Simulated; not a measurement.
A series of calculations on GaN

### Relaxation

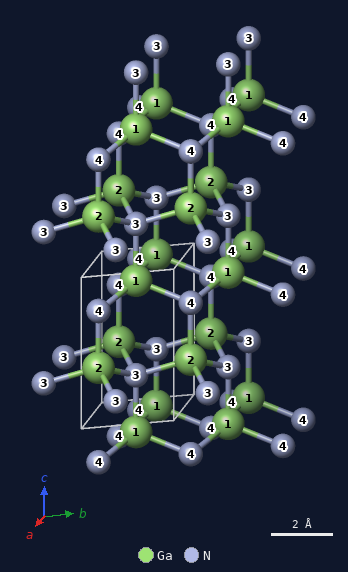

Starting structure of solid GaN (set up in P6_3mc). The picture is a ball-and-stick view of the cell of the calculation, repeated 2 × 2 × 2 with one cell outlined, seen slightly off an axis.

Method: DFT PBE+D3(BJ), scalar-relativistic, plane waves, PAW.

Input file:
```yaml
crystal:
  lattice:
    - [3.1799996605, 0.0, 0.0]
    - [-1.5899998303, 2.75396049, 0.0]
    - [0.0, 0.0, 5.166]
  atoms:
    - { symbol: Ga, position: [0.3333333333, 0.6666666667, 0.0] }
    - { symbol: Ga, position: [0.6666666667, 0.3333333333, 0.5] }
    - { symbol: "N", position: [0.3333333333, 0.6666666667, 0.375] }
    - { symbol: "N", position: [0.6666666667, 0.3333333333, 0.875] }
basis:
  ecutwfc: 420
kpoints:
  mp_grid: { grid: [12, 12, 6] }
hamiltonian:
  xc: pbe
  dispersion: d3bj
scf:
  occupations: { method: gaussian, width: 0.02 }
output:
  forces: true
  stress: true
  eigenvalues: true
relax:
  adjacent_minimum: "off"
  f_tol: 0.005
  max_steps: 80
  cell: { stress_tol: 0.05 }
```

Command:
```bash
dft run input.yaml --threads 4 --pin off --max-ram 10240MiB --backend cpu --events-out ev --progress --plain --runs-dir out
```

**Where does the relaxation end?**

The energy falls by 2.7 meV per atom in 4 accepted moves (6 points after the start). The largest force component goes from 0.14 to under 0.0001 eV/Å. The pressure goes from 3.51 to 0.00 GPa. The SCF was repeated twice at an unchanged geometry on a basis and grid sized afresh for the cell, which shifted the energy by 0.7 meV per atom at most. The largest moves relative to the cell, 0.004 Å, are those of Ga1, Ga2, N3 and N4. N4 goes along +c. Largest moves by element: N 0.004 Å, Ga 0.004 Å. The volume changes by +1.9 %, with a = b 3.180 → 3.197 Å (+0.5 %), c 5.166 → 5.209 Å (+0.8 %). Some distances before and after: Ga1–N3 1.937 → 1.962 Å, Ga1–N4 1.946 → 1.954 Å. The space group stays P6_3mc (No. 186).

### Relaxation

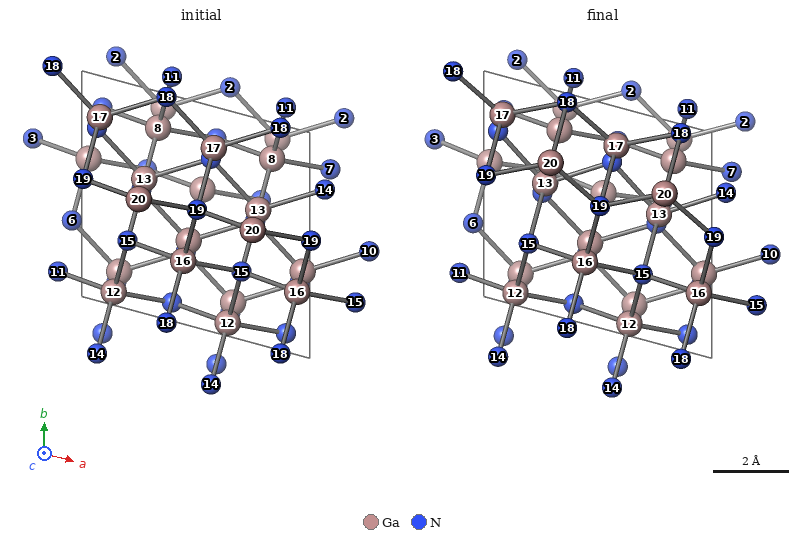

The structure of a slab of composition GaN (cut from the P6_3mc phase) before (left) and after (right) a relaxation, at one scale.

Style: ball-and-stick. Shown: the 2 × 1 repeat of the cell, outlined in the plane, without the vacuum (origin shifted), along the c axis.

Case: (1 0 1) slab, atoms relaxed. The slab is the (1 0 1) face of GaN.

The calculation used an electronic-structure code, DFT PBEsol, scalar-relativistic, plane waves, PAW.

The input:
```yaml
crystal:
  lattice:
    - [3.1825784895, 0.0, 0.0]
    - [-1.5912892448, 5.8724141529, 0.0]
    - [0.0, 0.0, 26.7631672812]
  atoms:
    - { symbol: Ga, position: [0.5370284539, 0.0740569078, 0.2802358899] }
    - { symbol: "N", position: [0.1218465068, 0.2436930135, 0.2993276426] }
    - { symbol: "N", position: [0.3902036421, 0.7804072842, 0.3144837881] }
    - { symbol: Ga, position: [0.8788141307, 0.7576282614, 0.3560166175] }
    - { symbol: Ga, position: [0.147171266, 0.2943425321, 0.3711727631] }
    - { symbol: "N", position: [0.7319893189, 0.4639786378, 0.3902645157] }
    - { symbol: "N", position: [0.0003464543, 0.0006929085, 0.4054206613] }
    - { symbol: Ga, position: [0.4889569428, 0.9779138857, 0.4469534907] }
    - { symbol: Ga, position: [0.7573140782, 0.5146281564, 0.4621096362] }
    - { symbol: "N", position: [0.3421321311, 0.6842642621, 0.4812013889] }
    - { symbol: "N", position: [0.6104892664, 0.2209785329, 0.4963575344] }
    - { symbol: Ga, position: [0.099099755, 0.19819951, 0.5378903638] }
    - { symbol: Ga, position: [0.3674568903, 0.7349137807, 0.5530465093] }
    - { symbol: "N", position: [0.9522749432, 0.9045498865, 0.572138262] }
    - { symbol: "N", position: [0.2206320786, 0.4412641572, 0.5872944075] }
    - { symbol: Ga, position: [0.7092425671, 0.4184851343, 0.6288272369] }
    - { symbol: Ga, position: [0.9775997025, 0.955199405, 0.6439833825] }
    - { symbol: "N", position: [0.5624177554, 0.1248355108, 0.6630751351] }
    - { symbol: "N", position: [0.8307748907, 0.6615497815, 0.6782312807] }
    - { symbol: Ga, position: [0.3193853793, 0.6387707586, 0.7197641101] }
basis:
  ecutwfc: 420
kpoints:
  mp_grid: { grid: [9, 5, 1] }
hamiltonian:
  xc: pbesol
scf:
  occupations: { method: gaussian, width: 0.05 }
output:
  forces: true
  eigenvalues: true
  write_density: true
  write_potential: true
  elf: true
  volumetric_format: npy
relax:
  adjacent_minimum: "off"
  f_tol: 0.02
  max_steps: 60
efield:
  axis: 3
  dipole_correction: true
  ramp_width: 0.04
```

Launched with:
```bash
dft run input.yaml --threads 2 --pin off --max-ram 5120MiB --backend cpu --events-out ev --progress --plain --runs-dir out
```

**What changed between the two?**

The energy falls by 1.288 eV per cell of the calculation in 8 accepted moves (9 points after the start). Largest force component: 2.7 eV/Å at the start, 0.014 eV/Å at the end. The line search rejected the trial step at point 7 of the run, counted from 0. The largest move relative to the structure's centre is that of Ga20, 1.06 Å at 74° to the normal (−c side). By element the largest moves are Ga 1.06 Å, N 0.16 Å. The cell doesn't change. Among the contacts that change: N18–Ga20 3.233 → 2.065 Å, Ga17–N19 1.953 → 2.065 Å, Ga1–N2 1.946 → 1.847 Å, Ga4–N7 1.946 → 2.039 Å. New near contacts form: N18–Ga20 (3.23 → 2.07 Å). Bond angles that change, for instance: Ga17–N19–Ga20 109.2° → 84.0°, Ga16–N19–Ga20 109.7° → 124.0°, N18–Ga17–N19 109.2° → 96.0°.

### A change

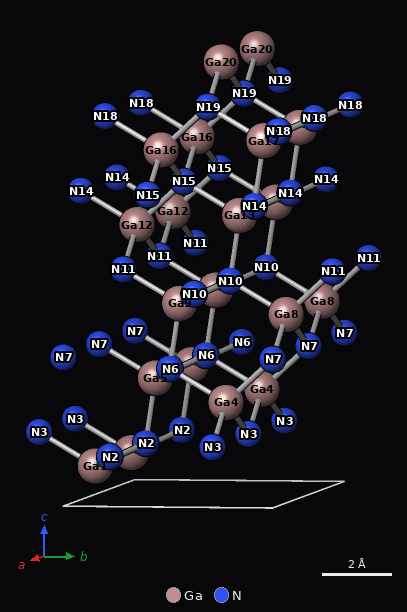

This is a (1 0 1) slab of GaN as cut from the relaxed bulk. The picture is a ball-and-stick view of the 2 × 1 repeat of the cell, outlined in the plane, without the vacuum, seen slightly off an axis.

Computed with DFT PBEsol, scalar-relativistic, plane waves, PAW. Set-up: plane-wave cutoff 420 eV; occupations gaussian; no spin polarisation. The k-mesh is chosen for each cell (12×12×6, 9×5×1). Smearing widths differ between the runs.

The variant: The atoms of the slab are relaxed at the bulk's in-plane cell.

The input:

The input is the one shown above.

Predict the response.

The surface energy (mean of the two faces) falls from 3.30 to 2.74 J/m². The top spacing, between the Ga and N planes, goes from 1.11 to 0.76 Å (−31.8 %), the bottom one (Ga to N) from 0.51 to 0.20 Å (−61.1 %). The cell stays as it was. Ga20 moves most relative to the structure's centre: 1.06 Å at 74° to the normal (−c side). Largest moves by element: Ga 1.06 Å, N 0.16 Å. Near-neighbour distances before and after: Ga–N 3.233 → 2.065 Å, Ga–N 1.947 → 1.847 to 2.065 Å. New contacts form: N18–Ga20 (3.23 → 2.07 Å).

The changed structure in the same view:

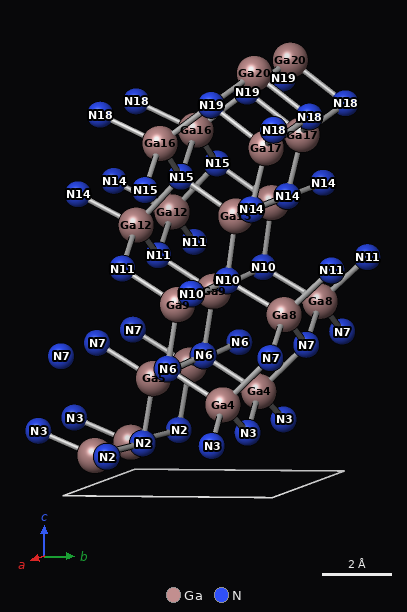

Wall time of the runs with 20 atoms in the input, where recorded: PBEsol single point, 2.1 min; PBEsol relaxation, 18 min. They ran on 2 threads of Intel Xeon Platinum 8259CL (Skylake/Cascade Lake). Each time covers all that its run computed. The hosts were shared, so the times are rough. The program was a development build.
